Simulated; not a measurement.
**Single-point calculation, with input and output: Ti$_{3}$AlC**

System: Ti$_{3}$AlC (Pm-3m, 5 atoms in the cell).
Method: DFT PBE, scalar-relativistic, plane waves, PAW, no spin polarisation.

The structure derives from a Materials Project entry. It belongs to a series of runs on one base structure; here: states by energy: transport at constant relaxation time. Figures and captions count atoms from 1; the log counts them from 0 in places.

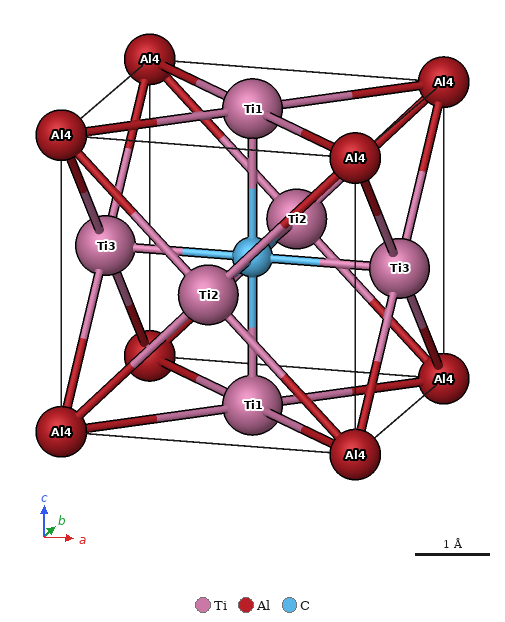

The structure (ball-and-stick view of the cell of the calculation, seen slightly off an axis; atoms are numbered from 1 in the order of the input).

The input
```yaml
crystal:
  lattice:
    - [4.1826326449, 0.0, 0.0]
    - [0.0, 4.1826326449, 0.0]
    - [0.0, 0.0, 4.1826326449]
  atoms:
    - { symbol: Ti, position: [0.5, 0.5, 0.0] }
    - { symbol: Ti, position: [0.5, 0.0, 0.5] }
    - { symbol: Ti, position: [0.0, 0.5, 0.5] }
    - { symbol: Al, position: [0.0, 0.0, 0.0] }
    - { symbol: C, position: [0.5, 0.5, 0.5] }
basis:
  ecutwfc: 420
kpoints:
  mp_grid: { grid: [8, 8, 8] }
hamiltonian:
  xc: pbe
scf:
  occupations: { method: fermi_dirac, width: 0.15 }
output:
  eigenvalues: true
  states_by_energy: {}
checkpoint:
  read: start.run
  write: ck
  compress: false
  write_wavefunctions: false
  write_every: 100000
```

Command:
```bash
dft run input.yaml --threads 1 --pin off --max-ram 3072MiB --backend cpu --events-out ev --progress --plain --runs-dir out
```

What the program printed
```
Warning: checkpoint.read: basis.xc_grid differs: saved 2, current 1 (points along each axis for each point of the dense box; where the key is left out runs that use forces, runs that use the stress, dielectric runs by a finite field, finite-displacement phonons, runs of phonons.displacement_patterns under a GGA or a meta-GGA, phonons by method: dfpt, dielectric runs by the response, runs on support functions, runs on PAW files under a meta-GGA or a hybrid on one, runs at kind: all_electron or under a hybrid on a GGA, runs under a text's formulas of a gradient, and runs on PAW files that evaluate rPW86 or Becke's exchange or LYP's correlation can take a finer level, which can go by the root key accuracy; a number is taken as typed: the saved number, typed, holds this deck to the state's level, where the deck is accepted there); the SCF iterates at this deck's level from the saved density; a trajectory continued from that state goes on on another energy surface; basis.xc_grid: 2, typed and accepted, keeps it on the saved one
band count auto-derived: 28 (N_el = 43.0; filled up to band 22; 27 by the electrons, moments and atoms)
Engine: dft, x86_64-unknown-linux-gnu
Pseudopotentials: kind: paw
Pseudopotential: Ti, paw, valence charge 12, recommended cutoff 420 eV (normal), Ti.paw
Pseudopotential: Al, paw, valence charge 3, recommended cutoff 420 eV (normal), Al.paw
Pseudopotential: C, paw, valence charge 4, recommended cutoff 420 eV (normal), C.paw
Functional definition: PBE
  parameter kappa = 0.804
  parameter beta = 0.06672455060314922
  exchange = pbe_x(kappa = kappa, mu = beta*pi^2/3)
  correlation = pbe_c(beta = beta)
Crystal: 5 atoms, lattice volume = 73.173 Å³
Basis set: ecut = 420 eV, 1365 PW (Γ)
Bands: 28, of which v1, the nominal top of the filled ones, is band 22 counted from 1 (21 counted from 0)
Symmetry: 48 space group operations
Space group: Pm-3m (ITA 221), of the structure as read, at distance tolerance 4.2e-5 Å
k-points: 35 of 512
Non-local potential: Ti, projectors of the file, l = 0: 3, l = 1: 2, l = 2: 3, l = 3: 1
Non-local potential: Al, projectors of the file, l = 0: 2, l = 1: 2, l = 2: 1
Non-local potential: C, projectors of the file, l = 0: 2, l = 1: 2, l = 2: 1
PAW form: soft (Blöchl's): semilocal exchange-correlation on the pseudo side does not see the compensation charge
PAW one-centre angular grid: Ti, 590 points (default); XC on 64 Gauss nodes
PAW one-centre angular grid: Al, 110 points (default); XC on 64 Gauss nodes
PAW one-centre angular grid: C, 110 points (default); XC on 64 Gauss nodes
Initial density: read from a saved state, or passed on in memory by an earlier SCF of this step, an earlier step, the calling program or the single point that the run made first
Initial wavefunctions: pseudopotential atomic-orbital guess
Functional: x = pbe(κ = 0.804, μ = 0.2195149727645171), c = pbe(β = 0.06672455060314922)
iter 1 solved again at ethr=8.54e-9 eV; its pass at ethr=3.10e-3 eV (dr2=3.67e-6 eV) is discarded
SCF iter   1: F=—  HF=-8290.585354 eV  |F-HF|=—  |Δ(HF+E_count)|=         —  Δρ=5.02e-6  dr2=1.33e-8  ethr=8.54e-9  ⟨swp⟩=3.4  Hψ=6715  notcnv=0
preconditioner: auto → Kerker (q_TF=auto, 2.497 Å⁻¹)  [metal: Δε(μ)=0.042 eV  Ē_g=4.822 eV  σ=0.150 eV  W_gap=0.07  n_scr=18 (ndim 8)  ℏωp=18.9 eV  f_vac=0.000  D(μ)=3.31/eV (n_scr^D=26)]
iter 2 did not close the SCF: its close was put off for the readings that it lacked (scf_convergence_deferred on its scf_iter line)
SCF iter   2: F=-8290.585355 eV  HF=-8290.585355 eV  |F-HF|=3.18e-10  |Δ(HF+E_count)|=   1.63e-7  Δρ=2.62e-6  dr2=2.78e-9  ethr=3.10e-11  ⟨swp⟩=2.1  Hψ=1443  notcnv=0
iter 3 did not close the SCF: its close was put off for the readings that it lacked (scf_convergence_deferred on its scf_iter line)
SCF iter   3: F=-8290.585355 eV  HF=-8290.585355 eV  |F-HF|=1.04e-10  |Δ(HF+E_count)|=  8.17e-10  Δρ=6.31e-7  dr2=2.43e-10  ethr=6.46e-12  ⟨swp⟩=2.0  Hψ=1253  notcnv=0
iter 4 did not close the SCF: its close was put off for the readings that it lacked (scf_convergence_deferred on its scf_iter line)
SCF iter   4: F=-8290.585355 eV  HF=-8290.585355 eV  |F-HF|=2.00e-11  |Δ(HF+E_count)|=  9.09e-12  Δρ=1.39e-7  dr2=2.89e-11  ethr=1.00e-12  ⟨swp⟩=2.6  Hψ=1433  notcnv=0
iter 5 did not close the SCF: its close was put off for the readings that it lacked (scf_convergence_deferred on its scf_iter line)
SCF iter   5: F=-8290.585355 eV  HF=-8290.585355 eV  |F-HF|=3.64e-12  |Δ(HF+E_count)|=  9.09e-12  Δρ=5.78e-8  dr2=1.86e-12  ethr=1.00e-12  ⟨swp⟩=1.0  Hψ=980  notcnv=0
SCF iter   6: F=-8290.585355 eV  HF=-8290.585355 eV  |F-HF|=1.82e-12  |Δ(HF+E_count)|=    0.00e0  Δρ=8.57e-9  dr2=5.78e-14  ethr=1.00e-12  ⟨swp⟩=1.0  Hψ=2100  notcnv=0
SCF 1 converged in 6 iterations: F = -8290.585355 eV  dr2 = 5.78e-14
  greatest PAW one-centre occupation: 0.999 electrons in one spin orbital (limit 2), on the Ti atom at site 2 (counted from 0), in its partial waves of l = 0
```

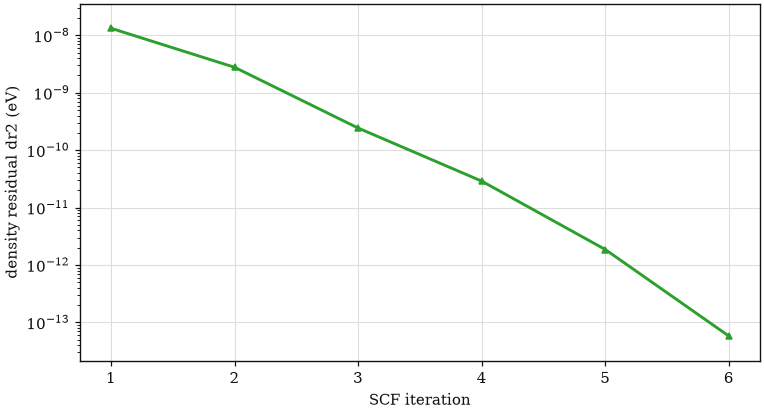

Convergence of the self-consistent field: density residual dr2 against the SCF iteration. The residual falls at every step.

```
NSCF: frozen V_eff on 8 k-points
SCF converged after 6 iterations
Free energy (F): -8290.585355 eV
Harris-Foulkes:  -8290.585355 eV  (|F-HF|=1.82e-12)
Internal energy: -8290.330026 eV  (E = F + TS)
E sigma→0 (E₀):  -8290.457691 eV
Entropy (-TS):   -0.255328 eV (-51.066 meV/atom)
Fermi energy:    12.231812 eV
--- Per-component energies (eV) ---
  E_band       = -479.867936
  E_kinetic    = 931.025730
  E_local      = -3096.927217  (includes V_loc(G=0)·N_el)
  E_nonlocal   = 59.251815
  E_hartree    = 1302.653654
  E_xc         = -382.204397
  E_vxc        = -457.111680  (∫ρ·V_xc dr)
  E_paw        = -3708.498053  (= ΣΔE_a)
  E_vpaw       = -521.414310  (= ΣTr[D̂ρ^β])
  E_aug_tail   = 0.000416  (compensation charges beyond the density's cutoff)
  E_ewald      = -3395.631975
  E_smearing   = -0.255328  (= −TS)
  E_closure    = 0.000000  (closes the sum)
  Σ components = -8290.585355   (vs F -8290.585355, Δ=0.00e0)
--- Band table (eV; the first three rows and the last of 35) ---
  k-point 0: bands = ["-44.6804", "-44.5734", "-44.5734", "-21.1201", "-21.1201", "-21.1201", "-20.8823", "-20.8823", "-20.8823", "-20.7036", "-20.7036", "-20.7036", "0.4505", "5.3434", "10.3278", "10.3278", "10.3278", "10.4832", "10.4832", "10.7759", "10.7759", "10.7759", "13.6190", "13.6190", "13.6190", "14.3703", "14.3703", "14.6153"]
  k-point 1: bands = ["-44.6767", "-44.5770", "-44.5734", "-21.1112", "-21.1112", "-21.1067", "-20.8851", "-20.8851", "-20.8834", "-20.7208", "-20.7100", "-20.7100", "0.5524", "5.4382", "9.6830", "10.1684", "10.1684", "10.6135", "10.6576", "10.8302", "10.8346", "10.8346", "13.5326", "13.5340", "13.5441", "13.5441", "14.3764", "14.9856"]
  k-point 2: bands = ["-44.6667", "-44.5871", "-44.5733", "-21.0869", "-21.0869", "-21.0679", "-20.8940", "-20.8940", "-20.8860", "-20.7687", "-20.7258", "-20.7258", "0.8203", "5.6729", "8.8407", "9.9108", "9.9108", "10.2720", "10.8406", "10.8406", "10.9740", "10.9765", "12.9792", "13.3097", "13.5550", "13.5550", "14.3787", "14.8643"]
  k-point 34: bands = ["-44.6085", "-44.6085", "-44.6085", "-21.3094", "-21.0905", "-21.0905", "-21.0905", "-20.7549", "-20.7549", "-20.7549", "-20.6636", "-20.6636", "3.0182", "7.0316", "7.0316", "7.0316", "7.1251", "10.7310", "10.7310", "10.7310", "12.3374", "12.3374", "12.3374", "12.7133", "12.7133", "12.7133", "14.0894", "14.0894"]
```

Key numbers

| quantity | value |
| --- | --- |
| outcome | converged |
| space group (tolerance 0.01 Å) | Pm-3m (221) |
| electrons treated | 43 |
| free energy | −8290.5854 eV |
| Fermi energy | 12.232 eV |
| gap on the k-point mesh | none (metallic) |
| hardware | 1 thread of AMD EPYC (Zen 3), 192 GiB of memory available, shared host |
| wall time | 2.7 min |
| peak memory | 0.81 GiB |

Notes

Results for this metal are sensitive to the k-point mesh.
